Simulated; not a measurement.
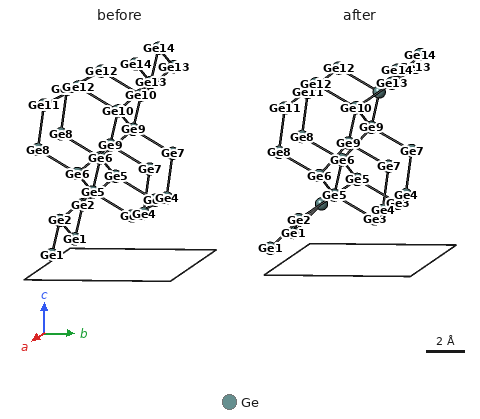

The structure of a slab of composition Ge (cut from the P6_3/mmc phase) before (left) and after (right) a relaxation, at one scale.

The picture is a ball-and-stick view of the 2 × 1 repeat of the cell, outlined in the plane, without the vacuum, seen slightly off an axis.

Case: (1 0 1) slab, atoms relaxed. The slab is the (1 0 1) face of Ge.

Method: DFT PBEsol, scalar-relativistic, plane waves, PAW.

The input:
```yaml
crystal:
  lattice:
    - [3.9969678637, 0.0, 0.0]
    - [-1.9984839318, 7.4494192467, 0.0]
    - [0.0, 0.0, 25.6026356809]
  atoms:
    - { symbol: Ge, position: [0.5606496139, 0.1212992279, 0.2929385901] }
    - { symbol: Ge, position: [0.0473066254, 0.0946132507, 0.3479078813] }
    - { symbol: Ge, position: [0.3152993319, 0.6305986638, 0.3678608551] }
    - { symbol: Ge, position: [0.9006131467, 0.8012262934, 0.3927034592] }
    - { symbol: Ge, position: [0.1686058532, 0.3372117065, 0.412656433] }
    - { symbol: Ge, position: [0.6552628647, 0.3105257293, 0.4676257241] }
    - { symbol: Ge, position: [0.9232555712, 0.8465111424, 0.487578698] }
    - { symbol: Ge, position: [0.508569386, 0.017138772, 0.512421302] }
    - { symbol: Ge, position: [0.7765620925, 0.5531241851, 0.5323742759] }
    - { symbol: Ge, position: [0.263219104, 0.5264382079, 0.587343567] }
    - { symbol: Ge, position: [0.5312118105, 0.062423621, 0.6072965408] }
    - { symbol: Ge, position: [0.1165256253, 0.2330512506, 0.6321391449] }
    - { symbol: Ge, position: [0.3845183319, 0.7690366637, 0.6520921187] }
    - { symbol: Ge, position: [0.8711753433, 0.7423506865, 0.7070614099] }
basis:
  ecutwfc: 420
kpoints:
  mp_grid: { grid: [9, 5, 1] }
hamiltonian:
  xc: pbesol
scf:
  occupations: { method: gaussian, width: 0.1 }
output:
  forces: true
  eigenvalues: true
  write_density: true
  write_potential: true
  elf: true
  volumetric_format: npy
relax:
  adjacent_minimum: "off"
  f_tol: 0.02
  max_steps: 60
efield:
  axis: 3
  dipole_correction: true
  ramp_width: 0.04
```

Run as
```bash
dft run input.yaml --threads 1 --pin off --max-ram 2560MiB --backend cpu --events-out ev --progress --plain --runs-dir out
```

### Summarise the run.

The run was cut off at its time limit before the relaxation converged, so the last structure is only a point on the way. Over 8 geometry steps the energy falls by 1.093 eV per cell of the calculation. The largest force component goes from 0.38 to 0.24 eV/Å. The largest moves relative to the structure's centre, 1.22 Å, are those of Ge1 and Ge14. Ge14 goes at 78° to the normal (−c side). The cell stays as it was. Among the contacts that change: Ge13–Ge14 2.452 → 2.501 Å, Ge10–Ge12 2.468 → 2.513 Å, Ge5–Ge6 2.452 → 2.488 Å, Ge4–Ge7 2.452 → 2.433 Å. Bond angles that change, for instance: Ge11–Ge13–Ge14 109.8° → 85.6°, Ge10–Ge13–Ge14 109.2° → 125.4°, Ge12–Ge11–Ge13 109.8° → 100.3°.

The PBEsol relaxation behind this (14 atoms in its input) was stopped at its time limit after 66 min of wall time on one thread of AMD EPYC 7R43 (Zen 3), with a peak memory of 1.9 GiB. The host was shared, and the program was a development build.
